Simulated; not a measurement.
HfSeS: band-structure calculation (part 1 of 2)

- system: HfSeS (P3m1, 3 atoms in the cell)
- method: DFT, PBE with spin-orbit coupling, plane waves, PAW

The structure derives from a Materials Project entry. The geometry comes from this level: r2scan-rvv10. Figures and captions count atoms from 1; the log counts them from 0 in places.

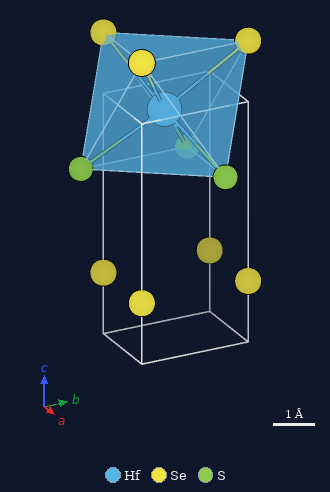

Fig. 1: The structure (polyhedral view of the cell of the calculation, seen slightly off an axis; polyhedra are completed across the faces of the cell).

Input file:
```yaml
crystal:
  lattice:
    - [3.6901667953, 0.0, 0.0]
    - [-1.8450833976, 3.1957781889, 0.0]
    - [0.0, 0.0, 6.048634242]
  atoms:
    - { symbol: Hf, position: [0.6666666667, 0.3333333333, 0.9878740778] }
    - { symbol: Se, position: [0.0, 0.0, 0.253516509] }
    - { symbol: S, position: [0.3333333333, 0.6666666667, 0.7586094133] }
kpoints:
  mp_grid: { grid: [12, 12, 4] }
  band_path:
    path:
      - [0.0, 0.0, 0.0]
      - [0.5, 0.0, 0.0]
      - [0.3333333333, 0.3333333333, 0.0]
      - [0.0, 0.0, 0.5]
      - [0.5, 0.0, 0.5]
      - [0.3333333333, 0.3333333333, 0.5]
      - [0.0, 0.5, 0.5]
    npoints: 1
hamiltonian:
  xc: pbe
scf:
  occupations: { method: fermi_dirac, width: 0.02 }
  n_extra_bands: 8
magnetization:
  noncollinear: true
  spin_orbit: true
output:
  forces: true
  stress: true
  eigenvalues: true
  write_density: true
  write_potential: true
  elf: true
  volumetric_format: npy
```

Run as:
```bash
dft run input.yaml --threads 2 --pin off --max-ram 2211MiB --backend cpu --events-out ev --progress --plain --runs-dir out
```

Log:
```
scf.n_extra_bands = 8 over 48 filled bands (N_el = 48.0): the run solves 56 bands
Engine: dft, aarch64-unknown-linux-gnu
Pseudopotentials: kind: paw_fr
Pseudopotential: Hf, paw_fr, valence charge 26, recommended cutoff 420 eV (normal), Hf.paw#standard-fr
Pseudopotential: Se, paw_fr, valence charge 16, recommended cutoff 420 eV (normal), Se.paw#standard-fr
Pseudopotential: S, paw_fr, valence charge 6, recommended cutoff 420 eV (normal), S.paw#standard-fr
Functional definition: PBE
  parameter kappa = 0.804
  parameter beta = 0.06672455060314922
  exchange = pbe_x(kappa = kappa, mu = beta*pi^2/3)
  correlation = pbe_c(beta = beta)
non-collinear run that drives no moment, with spin-orbit: no starting moment large enough to seed its density (crystal.atoms[].spin), no starting occupations that ask for one, no magnetisation constraint and no magnetic field, so the semilocal B_xc is pinned to zero
Crystal: 3 atoms, lattice volume = 71.331 Å³
Basis set: ecut = 420 eV, 1389 PW (Γ), exchange–correlation on 50×50×90 points (8 copies of the dense FFT grid, shifted against one another)
Bands: 56, of which v1, the nominal top of the filled ones, is band 48 counted from 1 (47 counted from 0)
Symmetry: 6 space group operations + 6 with time reversal
Magnetic group: BNS 156.50 (UNI 1280), of the structure as read, at distance tolerance 4.1e-5 Å
k-points: 69 of 576 (time reversal used)
Projection manifold: j_resolved (fully-relativistic pseudo-atomic orbitals)
Non-local potential: Hf, projectors of the file, l = 0: 3, l = 1: 4, l = 2: 4, l = 3: 6
Non-local potential: Se, projectors of the file, l = 0: 2, l = 1: 4, l = 2: 6, l = 3: 2
Non-local potential: S, projectors of the file, l = 0: 2, l = 1: 4, l = 2: 4
PAW form: soft (Blöchl's): semilocal exchange-correlation on the pseudo side does not see the compensation charge
PAW one-centre angular grid: Hf, 590 points (default); XC on 64 Gauss nodes
PAW one-centre angular grid: Se, 590 points (default); XC on 96 Gauss nodes
PAW one-centre angular grid: S, 110 points (default); XC on 64 Gauss nodes
Initial density: superposition of atomic densities (chi_scale 0.1, normalization cell, long waves kept (reshape's long-wave potential 0.09 eV rms))
Initial wavefunctions: pseudopotential atomic-orbital guess
Functional: x = pbe(κ = 0.804, μ = 0.2195149727645171), c = pbe(β = 0.06672455060314922)
SCF iter   1: F=—  HF=-22121.085911 eV  |F-HF|=—  |Δ(HF+E_count)|=         —  Δρ=1.15e-1  dr2=3.50e1  dr2_m=0.00e0 (ungated)  ethr=3.10e-3  |M|=0.00e0 ∫|m|=0.00e0 μB  |m|>n=0.0e0 m-floor=0.0e0 τ_xc=0.0e0  β_m=0.30  ⟨swp⟩=6.7  Hψ=16456  notcnv=0
preconditioner: auto → Kerker (q_TF=auto, 2.554 Å⁻¹)  [metal: Δε(μ)=0.016 eV  Ē_g=12.455 eV  σ=0.020 eV  W_gap=0.19  n_scr=22 (ndim 8)  ℏωp=24.1 eV  f_vac=0.049  D(μ)=1.42/eV (n_scr^D=2)]
spin=Noncollinear: Kerker preconditioning applied to the charge; magnetization (m_x, m_y, m_z) channels mix plain (no charge-response kernel on spin).
SCF iter   2: F=—  HF=-22117.712828 eV  |F-HF|=—  |Δ(HF+E_count)|=    3.37e0  Δρ=5.97e-2  dr2=1.01e1  dr2_m=0.00e0 (ungated)  ethr=3.10e-3  |M|=0.00e0 ∫|m|=0.00e0 μB  |m|>n=0.0e0 m-floor=0.0e0 τ_xc=0.0e0  β_m=0.42  ⟨swp⟩=3.0  Hψ=7428  notcnv=0  defer=136
SCF iter   3: F=—  HF=-22116.141923 eV  |F-HF|=—  |Δ(HF+E_count)|=    1.57e0  Δρ=2.87e-2  dr2=2.41e0  dr2_m=0.00e0 (ungated)  ethr=3.10e-3  |M|=0.00e0 ∫|m|=0.00e0 μB  |m|>n=0.0e0 m-floor=0.0e0 τ_xc=0.0e0  β_m=0.47  ⟨swp⟩=3.4  Hψ=6366  notcnv=0  defer=134
SCF iter   4: F=—  HF=-22115.701228 eV  |F-HF|=—  |Δ(HF+E_count)|=   4.41e-1  Δρ=1.30e-2  dr2=3.80e-1  dr2_m=0.00e0 (ungated)  ethr=3.10e-3  |M|=0.00e0 ∫|m|=0.00e0 μB  |m|>n=0.0e0 m-floor=0.0e0 τ_xc=0.0e0  β_m=0.61  ⟨swp⟩=2.5  Hψ=5516  notcnv=0  defer=140
SCF iter   5: F=—  HF=-22115.646317 eV  |F-HF|=—  |Δ(HF+E_count)|=   5.49e-2  Δρ=7.46e-3  dr2=8.28e-2  dr2_m=0.00e0 (ungated)  ethr=7.92e-4  |M|=0.00e0 ∫|m|=0.00e0 μB  |m|>n=0.0e0 m-floor=0.0e0 τ_xc=0.0e0  β_m=0.74  ⟨swp⟩=2.2  Hψ=5012  notcnv=0  defer=144
SCF iter   6: F=—  HF=-22115.631861 eV  |F-HF|=—  |Δ(HF+E_count)|=   1.45e-2  Δρ=2.87e-3  dr2=1.53e-2  dr2_m=0.00e0 (ungated)  ethr=1.73e-4  |M|=0.00e0 ∫|m|=0.00e0 μB  |m|>n=0.0e0 m-floor=0.0e0 τ_xc=0.0e0  β_m=0.87  ⟨swp⟩=2.0  Hψ=6139  notcnv=0  defer=144
SCF iter   7: F=—  HF=-22115.635976 eV  |F-HF|=—  |Δ(HF+E_count)|=   4.12e-3  Δρ=1.44e-3  dr2=3.64e-3  dr2_m=0.00e0 (ungated)  ethr=3.18e-5  |M|=0.00e0 ∫|m|=0.00e0 μB  |m|>n=0.0e0 m-floor=0.0e0 τ_xc=0.0e0  β_m=0.93  ⟨swp⟩=2.0  Hψ=7440  notcnv=0  defer=144
SCF iter   8: F=—  HF=-22115.636403 eV  |F-HF|=—  |Δ(HF+E_count)|=   4.27e-4  Δρ=4.52e-4  dr2=2.25e-4  dr2_m=0.00e0 (ungated)  ethr=7.58e-6  |M|=0.00e0 ∫|m|=0.00e0 μB  |m|>n=0.0e0 m-floor=0.0e0 τ_xc=0.0e0  β_m=0.97  ⟨swp⟩=2.4  Hψ=7179  notcnv=0  defer=144
SCF iter   9: F=—  HF=-22115.636566 eV  |F-HF|=—  |Δ(HF+E_count)|=   1.63e-4  Δρ=2.37e-4  dr2=7.51e-5  dr2_m=0.00e0 (ungated)  ethr=4.69e-7  |M|=0.00e0 ∫|m|=0.00e0 μB  |m|>n=0.0e0 m-floor=0.0e0 τ_xc=0.0e0  β_m=0.98  ⟨swp⟩=2.0  Hψ=7032  notcnv=0  defer=144
SCF iter  10: F=—  HF=-22115.636601 eV  |F-HF|=—  |Δ(HF+E_count)|=   3.52e-5  Δρ=7.78e-5  dr2=8.11e-6  dr2_m=0.00e0 (ungated)  ethr=1.56e-7  |M|=0.00e0 ∫|m|=0.00e0 μB  |m|>n=0.0e0 m-floor=0.0e0 τ_xc=0.0e0  β_m=0.99  ⟨swp⟩=2.3  Hψ=5737  notcnv=0  defer=144
SCF iter  11: F=—  HF=-22115.636607 eV  |F-HF|=—  |Δ(HF+E_count)|=   5.48e-6  Δρ=2.31e-5  dr2=5.12e-7  dr2_m=0.00e0 (ungated)  ethr=1.69e-8  |M|=0.00e0 ∫|m|=0.00e0 μB  |m|>n=0.0e0 m-floor=0.0e0 τ_xc=0.0e0  β_m=1.00  ⟨swp⟩=2.0  Hψ=5808  notcnv=0  defer=144
SCF iter  12: F=—  HF=-22115.636607 eV  |F-HF|=—  |Δ(HF+E_count)|=   7.04e-7  Δρ=1.02e-5  dr2=1.23e-7  dr2_m=0.00e0 (ungated)  ethr=2.08e-10  |M|=0.00e0 ∫|m|=0.00e0 μB  |m|>n=0.0e0 m-floor=0.0e0 τ_xc=0.0e0  β_m=0.83  ⟨swp⟩=16.2  Hψ=35080  notcnv=0
SCF iter  13: F=-22115.636607 eV  HF=-22115.636607 eV  |F-HF|=1.25e-8  |Δ(HF+E_count)|=   5.54e-8  Δρ=4.55e-6  dr2=2.75e-8  dr2_m=0.00e0 (ungated)  ethr=2.08e-10  |M|=0.00e0 ∫|m|=0.00e0 μB  |m|>n=0.0e0 m-floor=0.0e0 τ_xc=0.0e0  ⟨swp⟩=8.6  Hψ=24875  notcnv=0
SCF 1 converged in 13 iterations: F = -22115.636607 eV  dr2 = 2.75e-8
  greatest PAW one-centre occupation: 0.999 electrons in one spin orbital (limit 2), on the Se atom at site 1 (counted from 0), in its partial waves of l = 2
```

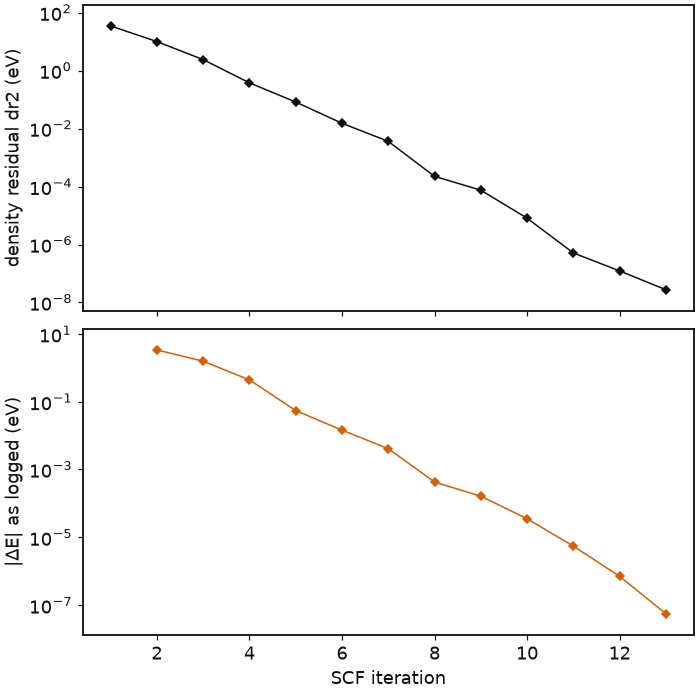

Fig. 2: Convergence of the self-consistent field: density residual dr2 and size of the energy change against the SCF iteration. The residual falls at every step.

```
NSCF: frozen V_eff on 7 k-points
SCF converged after 13 iterations
Magnetization: |M| = 0.0000 μB,  M = (+0.0000, +0.0000, +0.0000) μB
Absolute magnetization: 0.0000 μB (∫|m|)
  site 0: m = (+0.0000, +0.0000, +0.0000) μB, |m| = 0.0000 μB  (R = 1.05 Å)
  site 1: m = (+0.0000, +0.0000, +0.0000) μB, |m| = 0.0000 μB  (R = 1.10 Å)
  site 2: m = (+0.0000, +0.0000, +0.0000) μB, |m| = 0.0000 μB  (R = 1.05 Å)
Free energy (F): -22115.636607 eV
Harris-Foulkes:  -22115.636607 eV  (|F-HF|=1.25e-8)
Internal energy: -22115.636607 eV  (E = F + TS)
E sigma→0 (E₀):  -22115.636607 eV
Fermi energy:    10.358834 eV
--- Per-component energies (eV) ---
  E_band       = -553.343212
  E_kinetic    = 647.061313
  E_local      = -10394.591839  (includes V_loc(G=0)·N_el)
  E_nonlocal   = -1812.899378
  E_hartree    = 4909.329478
  E_xc         = -501.167622
  E_vxc        = -451.882948  (∫ρ·V_xc dr)
  E_paw        = -9456.703932  (= ΣΔE_a)
  E_vpaw       = 1640.307962  (= ΣTr[D̂ρ^β])
  E_aug_tail   = -0.000596  (compensation charges beyond the density's cutoff)
  E_ewald      = -5506.664032
  E_smearing   = -0.000000  (= −TS)
  E_closure    = 0.000000  (closes the sum)
  Σ components = -22115.636607   (vs F -22115.636607, Δ=0.00e0)
--- Forces (eV/Å), atoms counted from 1 ---
  atom   1  Hf    -0.00000000     0.00000000    -0.10055780
  atom   2  Se     0.00000000    -0.00000000     0.19929681
  atom   3  S     -0.00000000     0.00000000    -0.09885688
  max |Σ_I F_I| component: 1.18e-4 eV/Å
--- Stress (GPa, compression-positive) ---
        1.633595      -0.000000       0.000000
        0.000000       1.633595      -0.000000
        0.000000      -0.000000       2.758541
  P = ⅓ Tr σ = 2.0086 GPa (20.086 kbar)
--- Band table (eV; the first three rows and the last of 69) ---
  k-point 0: bands = ["-52.2926", "-52.2926", "-37.2328", "-37.2328", "-37.2299", "-37.2299", "-36.3408", "-36.3408", "-36.3391", "-36.3391", "-36.3347", "-36.3347", "-26.6041", "-26.6041", "-18.8971", "-18.8971", "-18.8159", "-18.8159", "-3.4997", "-3.4997", "-3.2172", "-3.2172", "-3.1991", "-3.1991", "-3.1906", "-3.1906", "-2.0177", "-2.0177", "-1.4617", "-1.4617", "-1.4491", "-1.4491", "-1.4481", "-1.4481", "-1.3293", "-1.3293", "4.9195", "4.9195", "6.9917", "6.9917", "6.9973", "6.9973", "9.6210", "9.6210", "9.9761", "9.9761", "10.0856", "10.0856", "11.5151", "11.5151", "11.5729", "11.5729", "12.1467", "12.1467", "14.6620", "14.6620"]
  k-point 1: bands = ["-52.2926", "-52.2926", "-37.2328", "-37.2328", "-37.2299", "-37.2299", "-36.3408", "-36.3408", "-36.3391", "-36.3391", "-36.3347", "-36.3347", "-26.6041", "-26.6041", "-18.8973", "-18.8973", "-18.8159", "-18.8159", "-3.4025", "-3.4025", "-3.2150", "-3.2150", "-3.1991", "-3.1991", "-3.1907", "-3.1907", "-2.1591", "-2.1591", "-1.4617", "-1.4617", "-1.4492", "-1.4492", "-1.4481", "-1.4481", "-1.3622", "-1.3622", "5.3632", "5.3632", "7.0108", "7.0108", "7.0152", "7.0152", "8.8416", "8.8416", "9.7558", "9.7558", "10.0111", "10.0122", "11.5155", "11.5155", "11.5518", "11.5545", "12.3197", "12.3197", "15.1757", "15.1780"]
  k-point 2: bands = ["-52.2926", "-52.2926", "-37.2328", "-37.2328", "-37.2299", "-37.2299", "-36.3408", "-36.3408", "-36.3391", "-36.3391", "-36.3347", "-36.3347", "-26.6041", "-26.6041", "-18.8974", "-18.8974", "-18.8159", "-18.8159", "-3.2859", "-3.2859", "-3.2027", "-3.2027", "-3.1990", "-3.1990", "-3.1907", "-3.1907", "-2.3353", "-2.3353", "-1.4617", "-1.4617", "-1.4493", "-1.4493", "-1.4481", "-1.4481", "-1.3859", "-1.3859", "6.0306", "6.0306", "7.0302", "7.0302", "7.0336", "7.0336", "7.8633", "7.8633", "9.6734", "9.6734", "9.9400", "9.9400", "11.5032", "11.5032", "11.5332", "11.5332", "12.3860", "12.3860", "15.4044", "15.4044"]
  k-point 68: bands = ["-52.2869", "-52.2869", "-37.2323", "-37.2323", "-37.2299", "-37.2297", "-36.3401", "-36.3400", "-36.3394", "-36.3390", "-36.3344", "-36.3343", "-26.6365", "-26.6358", "-18.9694", "-18.9627", "-18.9122", "-18.9101", "-3.2147", "-3.2041", "-3.2021", "-3.2007", "-3.1947", "-3.1938", "-2.1919", "-2.0409", "-1.9850", "-1.8755", "-1.4603", "-1.4597", "-1.4510", "-1.4489", "-1.4217", "-1.4056", "-1.3720", "-1.3709", "5.7749", "5.9457", "5.9679", "5.9799", "6.0581", "6.1448", "7.4098", "7.5224", "7.8670", "7.9424", "7.9630", "7.9910", "12.2975", "12.3004", "12.6184", "12.7958", "12.8768", "13.0169", "15.5251", "15.5885"]
```

The run behind this (3 atoms in its input) took 2.3 min of wall time on 2 threads of Arm Neoverse N1, with a peak memory of 0.88 GiB. The host was shared with other jobs. The program was a development build.
